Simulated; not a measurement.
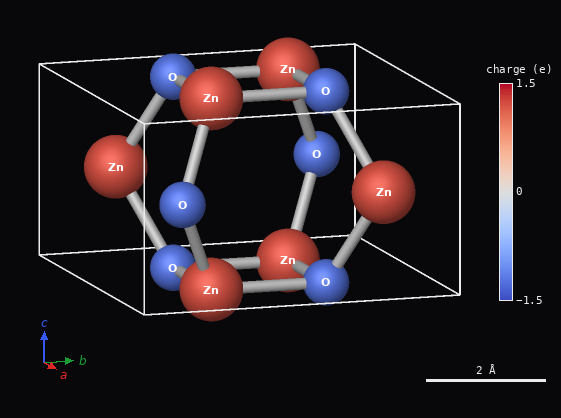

The image is a ball-and-stick drawing of a crystal, viewed slightly off an axis. Atoms at the boundary of the simulation cell (the box) are drawn once for each face, edge or corner they touch. The atoms of this ZnO cell are coloured by their Bader charge.

Setup: unnamed code, DFT PBE, scalar-relativistic, plane waves, PAW; a cutoff energy of 420 eV, a 6×6×8 grid in reciprocal space, Gaussian smearing of 0.02 eV, no spin polarisation.

Who donates electrons here and who accepts them?

Answer. Most positive: Zn; most negative: O. Charges: about Zn +1.2 e; O -1.2 e.

Origin of the cell: a structure listed in the Materials Project. Earlier steps of the study, as a rule a relaxation of our own, may have changed the cell and positions, so they can lie some per cent off the listed ones. The program was used for an electronic-structure calculation on it.

Run time: a run of the PBE single point behind this (8 atoms in its input) took 5.1 min on one thread of Intel Xeon at 2.5 GHz (Skylake/Cascade Lake), with a peak memory of 0.67 GiB. The host was shared with other jobs. The program was a development build.
